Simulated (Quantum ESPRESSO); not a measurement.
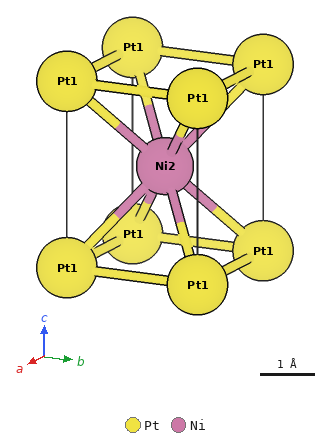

Fig. 1: The structure (ball-and-stick view of the cell of the calculation, seen slightly off an axis; atoms are numbered from 1 in the order of the input). Near neighbours in the crystal (not all of them lie inside the picture): Pt has 8 Ni at 2.62 Å and 4 Pt at 2.71 Å; Ni has 4 Ni at 2.71 Å and 8 Pt at 2.62 Å.

**Run report: NiPt, relaxation of cell and atoms (part 1 of 3)**

NiPt (P4/mmm, 2 atoms in the cell), computed with Kohn-Sham DFT of a periodic cell, LDA, JTH 2.0 LDA, spin-polarised (Quantum ESPRESSO 7.5).

The structure derives from a Materials Project entry.

### The program's output
```
This program is part of the open-source Quantum ESPRESSO suite
     for quantum simulation of materials; please cite
         "P. Giannozzi et al., J. Phys.:Condens. Matter 21 395502 (2009);
         "P. Giannozzi et al., J. Phys.:Condens. Matter 29 465901 (2017);
         "P. Giannozzi et al., J. Chem. Phys. 152 154105 (2020);
          URL
     in publications or presentations arising from this work. More details at

     file Pt.LDA_PW-JTH.UPF: wavefunction(s)  6S 0S 6P 0P 5D 0D renormalized
     file Ni.LDA_PW-JTH.UPF: wavefunction(s)  3P 0P 3D 0D renormalized
     Message from routine setup:
     using ibrav=0 with symmetry is DISCOURAGED, use correct ibrav instead

     K-points division:     npool     =       2
     Subspace diagonalization in iterative solution of the eigenvalue problem:
     a serial algorithm will be used

     G-vector sticks info
     --------------------
     sticks:   dense  smooth     PW     G-vecs:    dense   smooth      PW
     Sum         949     621    185                28681    15529    2581

     Using Slab Decomposition

     bravais-lattice index     =            0
     lattice parameter (alat)  =       5.1210  a.u.
     unit-cell volume          =     177.3352 (a.u.)^3
     number of atoms/cell      =            2
     number of atomic types    =            2
     number of electrons       =        28.00
     number of Kohn-Sham states=           24
     kinetic-energy cutoff     =      75.0000  Ry
     charge density cutoff     =     450.0000  Ry
     scf convergence threshold =      4.0E-10
     mixing beta               =       0.3000
     number of iterations used =            8  plain     mixing
     energy convergence thresh.=      1.0E-05
     force convergence thresh. =      4.0E-04
     press convergence thresh. =      3.0E-01
     Exchange-correlation= SLA PW NOGX NOGC
                           (   1   4   0   0   0   0   0)
     nstep                     =           40

     celldm(1)=   5.121044  celldm(2)=   0.000000  celldm(3)=   0.000000
     celldm(4)=   0.000000  celldm(5)=   0.000000  celldm(6)=   0.000000

     crystal axes: (cart. coord. in units of alat)
               a(1) = (   1.000000   0.000000   0.000000 )
               a(2) = (   0.000000   1.000000   0.000000 )
               a(3) = (   0.000000   0.000000   1.320443 )

     reciprocal axes: (cart. coord. in units 2 pi/alat)
               b(1) = (  1.000000  0.000000  0.000000 )
               b(2) = (  0.000000  1.000000  0.000000 )
               b(3) = (  0.000000  0.000000  0.757322 )

     PseudoPot. # 1 for Pt read from file:
     Pt.LDA_PW-JTH.UPF
     Pseudo is Projector augmented-wave + core cor, Zval = 10.0
     Generated using ATOMPAW code
     Shape of augmentation charge: SINC**2
     Using radial grid of 1126 points,  6 beta functions with:
                l(1) =   0
                l(2) =   0
                l(3) =   1
                l(4) =   1
                l(5) =   2
                l(6) =   2
     Q(r) pseudized with 0 coefficients

     PseudoPot. # 2 for Ni read from file:
     Ni.LDA_PW-JTH.UPF
     Pseudo is Projector augmented-wave + core cor, Zval = 18.0
     Generated using ATOMPAW code
     Shape of augmentation charge: SINC**2
     Using radial grid of 1044 points,  6 beta functions with:
                l(1) =   0
                l(2) =   0
                l(3) =   1
                l(4) =   1
                l(5) =   2
                l(6) =   2
     Q(r) pseudized with 0 coefficients

     atomic species   valence    mass     pseudopotential
     Pt               10.00   195.08400     Pt( 1.00)
     Ni               18.00    58.69340     Ni( 1.00)

     Starting magnetic structure
     atomic species   magnetization
     Pt              0.000
     Ni              0.056

     16 Sym. Ops., with inversion, found

   Cartesian axes

     site n.     atom                  positions (alat units)
         1        Pt     tau(   1) = (   0.0000000   0.0000000   0.0000000  )
         2        Ni     tau(   2) = (   0.5000000   0.5000000   0.6602213  )

     number of k points=    40  Fermi-Dirac smearing, width (Ry)=  0.0037
                       cart. coord. in units 2pi/alat
        k(    1) = (   0.0000000   0.0000000   0.0000000), wk =   0.0034014
        k(    2) = (   0.0000000   0.0000000   0.1262203), wk =   0.0068027
        k(    3) = (   0.0000000   0.0000000   0.2524406), wk =   0.0068027
        k(    4) = (   0.0000000   0.0000000  -0.3786609), wk =   0.0034014
        k(    5) = (   0.0000000   0.1428571   0.0000000), wk =   0.0136054
        k(    6) = (   0.0000000   0.1428571   0.1262203), wk =   0.0272109
        k(    7) = (   0.0000000   0.1428571   0.2524406), wk =   0.0272109
        k(    8) = (   0.0000000   0.1428571  -0.3786609), wk =   0.0136054
        k(    9) = (   0.0000000   0.2857143   0.0000000), wk =   0.0136054
        k(   10) = (   0.0000000   0.2857143   0.1262203), wk =   0.0272109
        k(   11) = (   0.0000000   0.2857143   0.2524406), wk =   0.0272109
        k(   12) = (   0.0000000   0.2857143  -0.3786609), wk =   0.0136054
        k(   13) = (   0.0000000   0.4285714   0.0000000), wk =   0.0136054
        k(   14) = (   0.0000000   0.4285714   0.1262203), wk =   0.0272109
        k(   15) = (   0.0000000   0.4285714   0.2524406), wk =   0.0272109
        k(   16) = (   0.0000000   0.4285714  -0.3786609), wk =   0.0136054
        k(   17) = (   0.1428571   0.1428571   0.0000000), wk =   0.0136054
        k(   18) = (   0.1428571   0.1428571   0.1262203), wk =   0.0272109
        k(   19) = (   0.1428571   0.1428571   0.2524406), wk =   0.0272109
        k(   20) = (   0.1428571   0.1428571  -0.3786609), wk =   0.0136054
        k(   21) = (   0.1428571   0.2857143   0.0000000), wk =   0.0272109
        k(   22) = (   0.1428571   0.2857143   0.1262203), wk =   0.0544218
        k(   23) = (   0.1428571   0.2857143   0.2524406), wk =   0.0544218
        k(   24) = (   0.1428571   0.2857143  -0.3786609), wk =   0.0272109
        k(   25) = (   0.1428571   0.4285714   0.0000000), wk =   0.0272109
        k(   26) = (   0.1428571   0.4285714   0.1262203), wk =   0.0544218
        k(   27) = (   0.1428571   0.4285714   0.2524406), wk =   0.0544218
        k(   28) = (   0.1428571   0.4285714  -0.3786609), wk =   0.0272109
        k(   29) = (   0.2857143   0.2857143   0.0000000), wk =   0.0136054
        k(   30) = (   0.2857143   0.2857143   0.1262203), wk =   0.0272109
        k(   31) = (   0.2857143   0.2857143   0.2524406), wk =   0.0272109
        k(   32) = (   0.2857143   0.2857143  -0.3786609), wk =   0.0136054
        k(   33) = (   0.2857143   0.4285714   0.0000000), wk =   0.0272109
        k(   34) = (   0.2857143   0.4285714   0.1262203), wk =   0.0544218
        k(   35) = (   0.2857143   0.4285714   0.2524406), wk =   0.0544218
        k(   36) = (   0.2857143   0.4285714  -0.3786609), wk =   0.0272109
        k(   37) = (   0.4285714   0.4285714   0.0000000), wk =   0.0136054
        k(   38) = (   0.4285714   0.4285714   0.1262203), wk =   0.0272109
        k(   39) = (   0.4285714   0.4285714   0.2524406), wk =   0.0272109
        k(   40) = (   0.4285714   0.4285714  -0.3786609), wk =   0.0136054

     Dense  grid:    28681 G-vectors     FFT dimensions: (  36,  36,  45)

     Smooth grid:    15529 G-vectors     FFT dimensions: (  30,  30,  40)

     Generating pointlists ...
     new r_m :   0.3991 (alat units)  2.0436 (a.u.) for type    1
     new r_m :   0.3991 (alat units)  2.0436 (a.u.) for type    2

     Initial potential from superposition of free atoms

     starting charge      27.9997, renormalised to      28.0000
     Starting wfcs are   36 randomized atomic wfcs
     Checking if some PAW data can be deallocated...

     Self-consistent Calculation

     iteration #  1     ecut=    75.00 Ry     beta= 0.30
     Davidson diagonalization with overlap
     ethr =  1.00E-02,  avg # of iterations =  6.9

     total energy              =   -1150.43599956 Ry
     estimated scf accuracy    <       1.64222611 Ry

     total magnetization       =     0.17 Bohr mag/cell
     absolute magnetization    =     0.20 Bohr mag/cell

     iteration #  2     ecut=    75.00 Ry     beta= 0.30
     Davidson diagonalization with overlap
     ethr =  5.87E-03,  avg # of iterations =  2.1

     total energy              =   -1150.53468302 Ry
     estimated scf accuracy    <       5.16476802 Ry

     total magnetization       =     1.09 Bohr mag/cell
     absolute magnetization    =     1.12 Bohr mag/cell

     iteration #  3     ecut=    75.00 Ry     beta= 0.30
     Davidson diagonalization with overlap
     ethr =  5.87E-03,  avg # of iterations =  1.2

     total energy              =   -1151.10246625 Ry
     estimated scf accuracy    <       0.02058606 Ry

     total magnetization       =     0.80 Bohr mag/cell
     absolute magnetization    =     0.81 Bohr mag/cell

     iteration #  4     ecut=    75.00 Ry     beta= 0.30
     Davidson diagonalization with overlap
     ethr =  7.35E-05,  avg # of iterations =  5.9

     total energy              =   -1151.11092517 Ry
     estimated scf accuracy    <       0.00171774 Ry

     total magnetization       =     0.86 Bohr mag/cell
     absolute magnetization    =     0.88 Bohr mag/cell

     iteration #  5     ecut=    75.00 Ry     beta= 0.30
     Davidson diagonalization with overlap
     ethr =  6.13E-06,  avg # of iterations =  4.2

     total energy              =   -1151.11144520 Ry
     estimated scf accuracy    <       0.00388602 Ry

     total magnetization       =     0.87 Bohr mag/cell
     absolute magnetization    =     0.89 Bohr mag/cell

     iteration #  6     ecut=    75.00 Ry     beta= 0.30
     Davidson diagonalization with overlap
     ethr =  6.13E-06,  avg # of iterations =  1.0

     total energy              =   -1151.11165324 Ry
     estimated scf accuracy    <       0.00017157 Ry

     total magnetization       =     0.90 Bohr mag/cell
     absolute magnetization    =     0.94 Bohr mag/cell

     iteration #  7     ecut=    75.00 Ry     beta= 0.30
     Davidson diagonalization with overlap
     ethr =  6.13E-07,  avg # of iterations =  2.7

     total energy              =   -1151.11170389 Ry
     estimated scf accuracy    <       0.00011253 Ry

     total magnetization       =     0.91 Bohr mag/cell
     absolute magnetization    =     0.95 Bohr mag/cell

     iteration #  8     ecut=    75.00 Ry     beta= 0.30
     Davidson diagonalization with overlap
     ethr =  4.02E-07,  avg # of iterations =  1.2

     total energy              =   -1151.11172813 Ry
     estimated scf accuracy    <       0.00004255 Ry

     total magnetization       =     0.92 Bohr mag/cell
     absolute magnetization    =     0.96 Bohr mag/cell

     iteration #  9     ecut=    75.00 Ry     beta= 0.30
     Davidson diagonalization with overlap
     ethr =  1.52E-07,  avg # of iterations =  1.3

     total energy              =   -1151.11173508 Ry
     estimated scf accuracy    <       0.00000404 Ry

     total magnetization       =     0.93 Bohr mag/cell
     absolute magnetization    =     0.97 Bohr mag/cell

     iteration # 10     ecut=    75.00 Ry     beta= 0.30
     Davidson diagonalization with overlap
     ethr =  1.44E-08,  avg # of iterations =  4.1

     total energy              =   -1151.11173779 Ry
     estimated scf accuracy    <       0.00001326 Ry

     total magnetization       =     0.94 Bohr mag/cell
     absolute magnetization    =     0.98 Bohr mag/cell

[... 116 further cycles ...]
     iteration #  9     ecut=    75.00 Ry     beta= 0.30
     Davidson diagonalization with overlap
     ethr =  1.40E-07,  avg # of iterations =  1.1

     total energy              =   -1151.11502028 Ry
     estimated scf accuracy    <       0.00009074 Ry

     total magnetization       =     0.80 Bohr mag/cell
     absolute magnetization    =     0.84 Bohr mag/cell

     iteration # 10     ecut=    75.00 Ry     beta= 0.30
     Davidson diagonalization with overlap
     ethr =  1.40E-07,  avg # of iterations =  1.5

     total energy              =   -1151.11506706 Ry
     estimated scf accuracy    <       0.00000419 Ry

     total magnetization       =     0.84 Bohr mag/cell
     absolute magnetization    =     0.88 Bohr mag/cell

     iteration # 11     ecut=    75.00 Ry     beta= 0.30
     Davidson diagonalization with overlap
     ethr =  1.50E-08,  avg # of iterations =  2.8

     total energy              =   -1151.11506988 Ry
     estimated scf accuracy    <       0.00000037 Ry

     total magnetization       =     0.85 Bohr mag/cell
     absolute magnetization    =     0.89 Bohr mag/cell

     iteration # 12     ecut=    75.00 Ry     beta= 0.30
     Davidson diagonalization with overlap
     ethr =  1.32E-09,  avg # of iterations =  4.2

     total energy              =   -1151.11507018 Ry
     estimated scf accuracy    <       0.00000013 Ry

     total magnetization       =     0.85 Bohr mag/cell
     absolute magnetization    =     0.90 Bohr mag/cell

     iteration # 13     ecut=    75.00 Ry     beta= 0.30
     Davidson diagonalization with overlap
     ethr =  4.76E-10,  avg # of iterations =  1.6

     total energy              =   -1151.11507024 Ry
     estimated scf accuracy    <          9.9E-09 Ry

     total magnetization       =     0.86 Bohr mag/cell
     absolute magnetization    =     0.90 Bohr mag/cell

     iteration # 14     ecut=    75.00 Ry     beta= 0.30
     Davidson diagonalization with overlap
     ethr =  3.52E-11,  avg # of iterations =  3.9

     total energy              =   -1151.11507025 Ry
     estimated scf accuracy    <          1.1E-09 Ry

     total magnetization       =     0.86 Bohr mag/cell
     absolute magnetization    =     0.90 Bohr mag/cell

     iteration # 15     ecut=    75.00 Ry     beta= 0.30
     Davidson diagonalization with overlap
     ethr =  3.76E-12,  avg # of iterations =  3.3

     total energy              =   -1151.11507025 Ry
     estimated scf accuracy    <          4.6E-10 Ry

     total magnetization       =     0.86 Bohr mag/cell
     absolute magnetization    =     0.90 Bohr mag/cell

     iteration # 16     ecut=    75.00 Ry     beta= 0.30
     Davidson diagonalization with overlap
     ethr =  1.63E-12,  avg # of iterations =  2.0

     total energy              =   -1151.11507025 Ry
     estimated scf accuracy    <          1.1E-10 Ry

     total magnetization       =     0.86 Bohr mag/cell
     absolute magnetization    =     0.90 Bohr mag/cell

     iteration # 17     ecut=    75.00 Ry     beta= 0.30
     Davidson diagonalization with overlap
     ethr =  3.97E-13,  avg # of iterations =  2.1

     total energy              =   -1151.11507025 Ry
     estimated scf accuracy    <          6.7E-12 Ry

     total magnetization       =     0.86 Bohr mag/cell
     absolute magnetization    =     0.90 Bohr mag/cell

     iteration # 18     ecut=    75.00 Ry     beta= 0.30
     Davidson diagonalization with overlap
     ethr =  1.00E-13,  avg # of iterations =  1.4

     Magnetic moment per site  (integrated on atomic sphere of radius R)
     atom   1 (R=0.391)  charge=  7.5127  magn=  0.2882
     atom   2 (R=0.391)  charge= 16.9052  magn=  0.5803

     End of self-consistent calculation

 ------ SPIN UP ------------

          k = 0.0000 0.0000 0.0000 (  1851 PWs)   bands (ev):
```

Timing: the LDA cell relaxation behind this (2 atoms in its input) took 5.9 min of wall time on 2 MPI ranks of Arm Neoverse V1. Launch command: `OMP_NUM_THREADS=1 mpirun -n 2 pw.x -nk 2 -in pw.in > pw.out`. The host was shared, so the time is rough.
